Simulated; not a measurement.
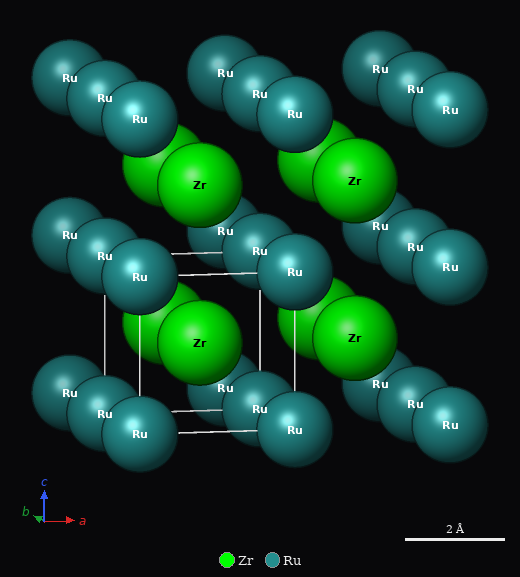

The starting point is a crystal of ZrRu (set up in Pm-3m). The picture is a spheres-only view of the cell of the calculation, repeated 2 × 2 × 2 with one cell outlined, seen slightly off an axis.

Level of theory: DFT PBEsol, scalar-relativistic, plane waves, PAW. Set-up: plane-wave cutoff 420 eV; k-point mesh 14 × 14 × 14; occupations gaussian; smearing width 0.1 eV; no spin polarisation.

Now this is done to it. Every zirconium atom is replaced by hafnium, which gives HfRu. Cell and atoms are relaxed again (to zero pressure within 0.1 GPa, forces under 0.01 eV/Å).

Input
```yaml
crystal:
  lattice:
    - [3.2318822102, 0.0, 0.0]
    - [0.0, 3.2318822102, 0.0]
    - [0.0, 0.0, 3.2318822102]
  atoms:
    - { symbol: Hf, position: [0.5, 0.5, 0.5] }
    - { symbol: Ru, position: [0.0, 0.0, 0.0] }
basis:
  ecutwfc: 420
kpoints:
  mp_grid: { grid: [14, 14, 14] }
hamiltonian:
  xc: pbesol
scf:
  occupations: { method: gaussian, width: 0.1 }
output:
  forces: true
  stress: true
  eigenvalues: true
relax:
  adjacent_minimum: "off"
  f_tol: 0.01
  max_steps: 60
  cell: { stress_tol: 0.1 }
```

### What does the calculation give for the changed structure?

The volume per atom goes from 16.88 to 16.52 Å³. The volume changes by −2.1 %, with a = b = c 3.232 → 3.209 Å (−0.7 %). The space group stays Pm-3m (No. 221).

The changed structure in the same view:

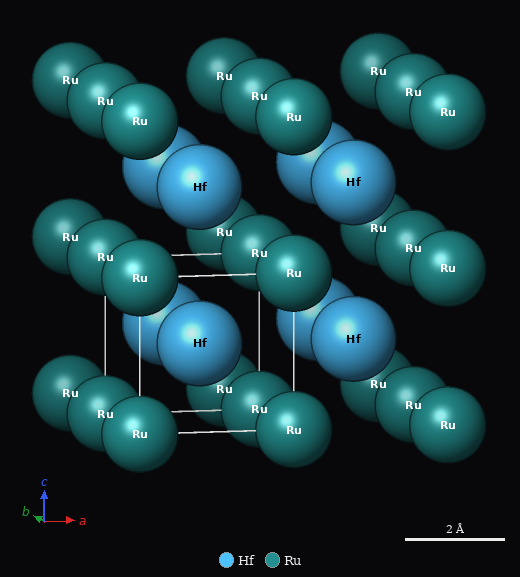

Run times: of two of the runs behind this (PBEsol cell relaxation; inputs of 2 atoms), the shorter took 7.7 s of wall time and the longer 26 s, on 1 to 2 threads of Intel Xeon Platinum 8488C (Sapphire Rapids), where recorded. Some hosts were shared with other jobs. The program was a development build.
